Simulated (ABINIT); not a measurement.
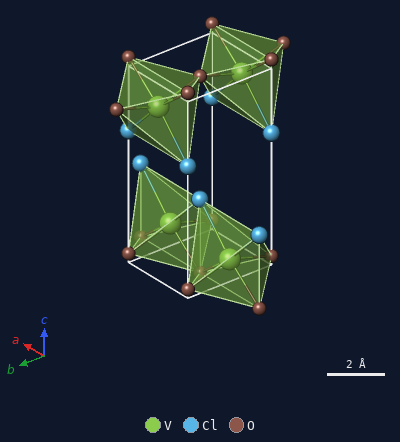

Figure 1. The structure (polyhedral view of the cell of the calculation, seen at an oblique angle; polyhedra are completed across the faces of the cell). An atom can appear more than once, as a periodic image.

## Optical-spectrum calculation of VClO (part 1 of 3)

The run: optical-spectrum calculation of VClO (Pmmn, 6 atoms in the cell). Method and program: Kohn-Sham DFT of a periodic cell, LDA, PseudoDojo NC SR LDA v0.4.1 standard, spin-polarised (ABINIT 10.8.3).

The structure derives from an entry of the Crystallography Open Database.

## Log
```
.Version 10.8.3 of ABINIT
 DATASET    1 : space group Pm m n (# 59); Bravais oP (primitive ortho.)
================================================================================
 Values of the parameters that define the memory need for DATASET  1.
     intxc =       0    ionmov =       0      iscf =       7    lmnmax =       6
     lnmax =       6     mgfft =      80  mpssoang =       3    mqgrid =    3981
     natom =       6  nloc_mem =       1    nspden =       2   nspinor =       1
    nsppol =       2      nsym =       8    n1xccc =    2501    ntypat =       3
    occopt =       3   xclevel =       1
       mpw =        6605          nfft =      115200          nkpt =          32
================================================================================
================================================================================

 DATASET    2 : space group Pm m n (# 59); Bravais oP (primitive ortho.)
================================================================================
 Values of the parameters that define the memory need for DATASET  2.
     intxc =       0    ionmov =       0      iscf =      -3    lmnmax =       6
     lnmax =       6     mgfft =      80  mpssoang =       3    mqgrid =    3981
     natom =       6  nloc_mem =       1    nspden =       2   nspinor =       1
    nsppol =       2      nsym =       8    n1xccc =    2501    ntypat =       3
    occopt =       3   xclevel =       1
       mpw =        6605          nfft =      115200          nkpt =          32
================================================================================
================================================================================

 DATASET    3 : space group Pm m n (# 59); Bravais oP (primitive ortho.)
================================================================================
 Values of the parameters that define the memory need for DATASET  3.
     intxc =       0    ionmov =       0      iscf =       7    lmnmax =       6
     lnmax =       6     mgfft =      80  mpssoang =       3    mqgrid =    3981
     natom =       6  nloc_mem =       1    nspden =       2   nspinor =       1
    nsppol =       2      nsym =       8    n1xccc =    2501    ntypat =       3
    occopt =       3   xclevel =       1
       mpw =        6605          nfft =      115200          nkpt =          32
================================================================================
================================================================================

--------------------------------------------------------------------------------
------------- Echo of variables that govern the present computation ------------
--------------------------------------------------------------------------------
 -outvars: echo values of preprocessed input variables --------
            acell      1.8897261259E+00  1.8897261259E+00  1.8897261259E+00 Bohr
              amu      5.09415000E+01  3.54527000E+01  1.59994000E+01
          chkprim           0
      chksymtnons           0
             ecut      3.50000000E+01 Hartree
           getden1          0
           getden2          1
           getden3          0
           getwfk1          0
           getwfk2          0
           getwfk3          2
             iscf1          7
             iscf2         -3
             iscf3          7
              ixc           7
           jdtset        1    2    3
         kptrlatt        8    0    0      0    8    0      0    0    4
          kptrlen      4.98887697E+01
            natom           6
            nband1         33
            nband2         36
            nband3         32
           nbdbuf1          0
           nbdbuf2          4
           nbdbuf3          0
           ndtset           3
            ngfft          36      40      80
             nkpt          32
           nspden           2
           nsppol           2
            nstep1         80
            nstep2        120
            nstep3         80
             nsym           8
           ntypat           3
           occopt           3
        optdriver1          0
        optdriver2          0
        optdriver3          8
           prtden1          1
           prtden2          0
           prtden3          1
        prtebands           0
           prteig           0
           prtevk1          0
           prtevk2          0
           prtevk3          1
            prtwf1          0
            prtwf2          1
            prtwf3          1
            rprim      3.3000000000E+00  0.0000000000E+00  0.0000000000E+00
                       0.0000000000E+00  3.7800000000E+00  0.0000000000E+00
                       0.0000000000E+00  0.0000000000E+00  7.9100000000E+00
           shiftk      5.00000000E-01  5.00000000E-01  5.00000000E-01
          spgroup          59
           spinat      0.0000000000E+00  0.0000000000E+00  2.0000000000E+00
                       0.0000000000E+00  0.0000000000E+00  2.0000000000E+00
                       0.0000000000E+00  0.0000000000E+00  0.0000000000E+00
                       0.0000000000E+00  0.0000000000E+00  0.0000000000E+00
                       0.0000000000E+00  0.0000000000E+00  0.0000000000E+00
                       0.0000000000E+00  0.0000000000E+00  0.0000000000E+00
           tolsym      1.00000000E-06
           tolvrs1     1.00000000E-12
           tolvrs2     0.00000000E+00
           tolvrs3     0.00000000E+00
           tolwfr1     0.00000000E+00
           tolwfr2     1.00000000E-12
           tolwfr3     0.00000000E+00
           tsmear      1.83746611E-03 Hartree
            typat      1  1  2  2  3  3
         wfk_task1          0
         wfk_task2          0
         wfk_task3          7
           xangst      1.6500000000E+00  0.0000000000E+00  7.0019320000E+00
                       0.0000000000E+00  1.8900000000E+00  9.0806800000E-01
                       0.0000000000E+00  0.0000000000E+00  5.3163110000E+00
                       1.6500000000E+00  1.8900000000E+00  2.5936890000E+00
                       0.0000000000E+00  0.0000000000E+00  3.6227800000E-01
                       1.6500000000E+00  1.8900000000E+00  7.5477220000E+00
            xcart      3.1180481077E+00  0.0000000000E+00  1.3231733832E+01
                       0.0000000000E+00  3.5715823780E+00  1.7159998237E+00
                       0.0000000000E+00  0.0000000000E+00  1.0046371790E+01
                       3.1180481077E+00  3.5715823780E+00  4.9013618658E+00
                       0.0000000000E+00  0.0000000000E+00  6.8460620144E-01
                       3.1180481077E+00  3.5715823780E+00  1.4263127454E+01
             xred      5.0000000000E-01  0.0000000000E+00  8.8520000000E-01
                       0.0000000000E+00  5.0000000000E-01  1.1480000000E-01
                       0.0000000000E+00  0.0000000000E+00  6.7210000000E-01
                       5.0000000000E-01  5.0000000000E-01  3.2790000000E-01
                       0.0000000000E+00  0.0000000000E+00  4.5800000000E-02
                       5.0000000000E-01  5.0000000000E-01  9.5420000000E-01
            znucl       23.00000   17.00000    8.00000

================================================================================

 chkinp: Checking input parameters for consistency, jdtset=   1.

 chkinp: Checking input parameters for consistency, jdtset=   2.

 chkinp: Checking input parameters for consistency, jdtset=   3.

================================================================================
== DATASET  1 ==================================================================

--- !DatasetInfo
iteration_state: {dtset: 1, }
dimensions: {natom: 6, nkpt: 32, mband: 33, nsppol: 2, nspinor: 1, nspden: 2, mpw: 6605, }
cutoff_energies: {ecut:  35.0, pawecutdg:  -1.0, }
electrons: {nelect:   5.20000000E+01, charge:   0.00000000E+00, occopt:   3.00000000E+00, tsmear:   1.83746611E-03, }
meta: {optdriver: 0, ionmov: 0, optcell: 0, iscf: 7, paral_kgb: 0, }
...

 Exchange-correlation functional for the present dataset will be:
  LDA: Perdew-Wang 92 LSD fit to Ceperley-Alder data - ixc=7
  J.P.Perdew and Y.Wang, PRB 45, 13244 (1992)

 Real(R)+Recip(G) space primitive vectors, cartesian coordinates (Bohr,Bohr^-1):
 R(1)=  6.2360962  0.0000000  0.0000000  G(1)=  0.1603567  0.0000000  0.0000000
 R(2)=  0.0000000  7.1431648  0.0000000  G(2)=  0.0000000  0.1399940  0.0000000
 R(3)=  0.0000000  0.0000000 14.9477337  G(3)=  0.0000000  0.0000000  0.0668998
 Unit cell volume ucvol=  6.6585371E+02 bohr^3
 Angles (23,13,12)=  9.00000000E+01  9.00000000E+01  9.00000000E+01 degrees

 getcut: wavevector=  0.0000  0.0000  0.0000  ngfft=  36  40  80
         ecut(hartree)=     35.000   => boxcut(ratio)=   2.00963

--- Pseudopotential description ------------------------------------------------
- pspini: atom type   1  psp file is ./V.upf
  23.00000  13.00000  180309                  znucl, zion, pspdat
12 -1012 2 -1 1518                            pspcod,pspxc,lmax,lloc,mmax
     nproj     2     2     2

- pspini: atom type   2  psp file is ./Cl.upf
  17.00000   7.00000  180309                  znucl, zion, pspdat
12 -1012 2 -1 1016                            pspcod,pspxc,lmax,lloc,mmax
     nproj     2     2     2

- pspini: atom type   3  psp file is ./O.upf
   8.00000   6.00000  201201                  znucl, zion, pspdat
12 -1012 2 -1 926                             pspcod,pspxc,lmax,lloc,mmax
     nproj     2     2     1

   3.03059652E+03                                ecore*ucvol(ha*bohr**3)
--------------------------------------------------------------------------------

================================================================================

--- !BeginCycle
iteration_state: {dtset: 1, }
solver: {iscf: 7, nstep: 80, nline: 4, wfoptalg: 0, }
tolerances: {tolvrs: 1.00E-12, }
...

     iter   Etot(hartree)      deltaE(h)  residm     vres2   difmagsph maxmagsph
 ETOT  1  -212.84461754498    -2.128E+02 1.672E-01 2.599E+03 1.105E+00 1.105E+00
 ETOT  2  -205.71509007764     7.130E+00 2.765E-01 6.238E+04 7.533E-02 1.030E+00
 ETOT  3  -213.54621440055    -7.831E+00 3.343E-02 9.938E+01 5.769E-01 1.607E+00
 ETOT  4  -213.55508552854    -8.871E-03 2.325E-02 5.117E+02 4.458E-02 1.651E+00
 ETOT  5  -213.56851413911    -1.343E-02 5.537E-03 2.898E+01 2.600E-02 1.677E+00
 ETOT  6  -213.56960513584    -1.091E-03 1.756E-03 1.316E+00 2.209E-02 1.699E+00
 ETOT  7  -213.56982347032    -2.183E-04 1.196E-03 2.158E+00 1.266E-03 1.700E+00
 ETOT  8  -213.56989295482    -6.948E-05 1.421E-03 2.874E-01 4.601E-03 1.704E+00
 ETOT  9  -213.56992490645    -3.195E-05 1.077E-03 4.597E-02 3.641E-04 1.704E+00
 ETOT 10  -213.56993494108    -1.003E-05 1.288E-03 2.287E-02 4.578E-04 1.704E+00
 ETOT 11  -213.56993946476    -4.524E-06 8.190E-04 7.864E-03 4.574E-04 1.704E+00
 ETOT 12  -213.56994131743    -1.853E-06 9.961E-04 5.515E-03 3.889E-04 1.704E+00
 ETOT 13  -213.56994229777    -9.803E-07 6.209E-04 1.563E-03 4.504E-04 1.704E+00
 ETOT 14  -213.56994273883    -4.411E-07 7.731E-04 7.649E-05 3.271E-04 1.705E+00
 ETOT 15  -213.56994287380    -1.350E-07 4.587E-04 5.480E-05 7.131E-05 1.705E+00
 ETOT 16  -213.56994294285    -6.906E-08 5.515E-04 2.178E-06 6.643E-05 1.705E+00
 ETOT 17  -213.56994296942    -2.657E-08 3.605E-04 4.017E-06 1.727E-05 1.705E+00
 ETOT 18  -213.56994298236    -1.294E-08 3.844E-04 2.313E-08 2.040E-05 1.705E+00
 ETOT 19  -213.56994298776    -5.396E-09 2.825E-04 4.840E-07 1.036E-05 1.705E+00
 ETOT 20  -213.56994299033    -2.576E-09 3.583E-04 1.767E-08 7.635E-06 1.705E+00
 ETOT 21  -213.56994299145    -1.114E-09 2.153E-04 7.357E-08 5.571E-06 1.705E+00
 ETOT 22  -213.56994299197    -5.234E-10 3.247E-04 1.056E-09 2.978E-06 1.705E+00
 ETOT 23  -213.56994299220    -2.289E-10 1.610E-04 1.437E-08 2.178E-06 1.705E+00
 ETOT 24  -213.56994299232    -1.246E-10 2.869E-04 2.305E-09 1.364E-06 1.705E+00
 ETOT 25  -213.56994299234    -2.137E-11 1.376E-04 4.201E-09 8.158E-07 1.705E+00
 ETOT 26  -213.56994299237    -3.067E-11 2.478E-04 1.660E-10 5.563E-07 1.705E+00
 ETOT 27  -213.56994299238    -6.850E-12 1.173E-04 4.124E-10 2.913E-07 1.705E+00
 ETOT 28  -213.56994299239    -9.294E-12 2.100E-04 1.238E-11 2.479E-07 1.705E+00
 ETOT 29  -213.56994299240    -8.782E-12 9.824E-05 8.225E-11 1.551E-07 1.705E+00
 ETOT 30  -213.56994299239     1.384E-11 1.750E-04 5.783E-12 1.091E-07 1.705E+00
 ETOT 31  -213.56994299240    -9.322E-12 8.114E-05 4.543E-12 6.687E-08 1.705E+00
 ETOT 32  -213.56994299240    -9.607E-12 1.438E-04 2.608E-12 4.063E-08 1.705E+00
 ETOT 33  -213.56994299240     9.692E-12 6.843E-05 4.442E-13 2.902E-08 1.705E+00

 At SCF step   33       vres2   =  4.44E-13 < tolvrs=  1.00E-12 =>converged.

 Cartesian components of stress tensor (hartree/bohr^3)
  sigma(1 1)=  2.69171285E-04  sigma(3 2)=  0.00000000E+00
  sigma(2 2)=  3.11821586E-04  sigma(3 1)=  0.00000000E+00
  sigma(3 3)=  2.62814695E-04  sigma(2 1)=  0.00000000E+00

--- !ResultsGS
iteration_state: {dtset: 1, }
comment   : Summary of ground state results
lattice_vectors:
- [  6.2360962,   0.0000000,   0.0000000, ]
- [  0.0000000,   7.1431648,   0.0000000, ]
- [  0.0000000,   0.0000000,  14.9477337, ]
lattice_lengths: [   6.23610,    7.14316,   14.94773, ]
lattice_angles: [ 90.000,  90.000,  90.000, ] # degrees, (23, 13, 12)
lattice_volume:   6.6585371E+02
convergence: {deltae:  9.692E-12, res2:  4.442E-13, residm:  6.843E-05, diffor: null, }
etotal    :  -2.13569943E+02
entropy   :   0.00000000E+00
fermie    :   1.82227476E-01
cartesian_stress_tensor: # hartree/bohr^3
- [  2.69171285E-04,   0.00000000E+00,   0.00000000E+00, ]
- [  0.00000000E+00,   3.11821586E-04,   0.00000000E+00, ]
- [  0.00000000E+00,   0.00000000E+00,   2.62814695E-04, ]
pressure_GPa:  -8.2752E+00
xred      :
- [  5.0000E-01,   0.0000E+00,   8.8520E-01,  V]
- [  0.0000E+00,   5.0000E-01,   1.1480E-01,  V]
- [  0.0000E+00,   0.0000E+00,   6.7210E-01, Cl]
- [  5.0000E-01,   5.0000E-01,   3.2790E-01, Cl]
- [  0.0000E+00,   0.0000E+00,   4.5800E-02,  O]
- [  5.0000E-01,   5.0000E-01,   9.5420E-01,  O]
cartesian_forces: # hartree/bohr
- [ -8.43327704E-32,   1.72555892E-30,   1.00150674E-02, ]
- [  4.21663852E-31,  -3.45111784E-31,  -1.00150674E-02, ]
- [ -8.43327704E-32,  -3.45111784E-31,   8.81214840E-03, ]
- [ -8.43327704E-32,  -3.45111784E-31,  -8.81214840E-03, ]
- [ -8.43327704E-32,  -3.45111784E-31,  -7.58931505E-04, ]
- [ -8.43327704E-32,  -3.45111784E-31,   7.58931505E-04, ]
force_length_stats: {min:   7.58931505E-04, max:   1.00150674E-02, mean:   6.52871577E-03, }
...

 Integrated electronic and magnetization densities in atomic spheres:
 ------------------------------------------------------------------------------------------------------------
 Radius=ratsph(iatom), smearing ratsm=  0.0000. Diff(up-dn)=approximate z local magnetic moment.
    Atom    Radius    up_density   dn_density  Total(up+dn)  Diff(up-dn)
    1  V   2.00000     6.164412     4.459787     10.624199     1.704624
    2  V   2.00000     6.164412     4.459787     10.624199     1.704624
    3 Cl   2.00000     2.528826     2.534274      5.063100    -0.005448
    4 Cl   2.00000     2.528826     2.534274      5.063100    -0.005448
    5  O   2.00000     3.132344     3.128125      6.260469     0.004219
    6  O   2.00000     3.132344     3.128125      6.260469     0.004219
 ------------------------------------------------------------------------------------------------------------
  Sum:                23.651164    20.244374     43.895537     3.406790
 Total magnetization (from the atomic spheres):                3.406790
 Total magnetization (exact up - dn):                          4.000000

================================================================================

 ----iterations are completed or convergence reached----

 Mean square residual over all n,k,spin=   47.379E-08; max=  68.434E-06
 reduced coordinates (array xred) for    6 atoms
       0.500000000000      0.000000000000      0.885200000000
       0.000000000000      0.500000000000      0.114800000000
       0.000000000000      0.000000000000      0.672100000000
       0.500000000000      0.500000000000      0.327900000000
       0.000000000000      0.000000000000      0.045800000000
       0.500000000000      0.500000000000      0.954200000000
 rms dE/dt=  6.6575E-02; max dE/dt=  1.4970E-01; dE/dt below (all hartree)
    1       0.000000000000     -0.000000000000     -0.149702560047
    2      -0.000000000000      0.000000000000      0.149702560047
    3       0.000000000000      0.000000000000     -0.131721647175
    4       0.000000000000      0.000000000000      0.131721647175
    5       0.000000000000      0.000000000000      0.011344306007
    6       0.000000000000      0.000000000000     -0.011344306007

 cartesian coordinates (angstrom) at end:
    1      1.65000000000000     0.00000000000000     7.00193200000000
    2      0.00000000000000     1.89000000000000     0.90806800000000
    3      0.00000000000000     0.00000000000000     5.31631100000000
    4      1.65000000000000     1.89000000000000     2.59368900000000
    5      0.00000000000000     0.00000000000000     0.36227800000000
    6      1.65000000000000     1.89000000000000     7.54772200000000

 cartesian forces (hartree/bohr) at end:
    1     -0.00000000000000     0.00000000000000     0.01001506740038
    2      0.00000000000000    -0.00000000000000    -0.01001506740038
    3     -0.00000000000000    -0.00000000000000     0.00881214839702
    4     -0.00000000000000    -0.00000000000000    -0.00881214839702
    5     -0.00000000000000    -0.00000000000000    -0.00075893150546
    6     -0.00000000000000    -0.00000000000000     0.00075893150546
 frms,max,avg= 4.4538561E-03 1.0015067E-02   0.000E+00  0.000E+00  0.000E+00 h/b
```

Time and hardware: the ABINIT run behind this (6 atoms in its input) took 18 min of wall time on 4 MPI ranks of Intel Xeon Platinum 8488C (Sapphire Rapids). The host was shared with other jobs.
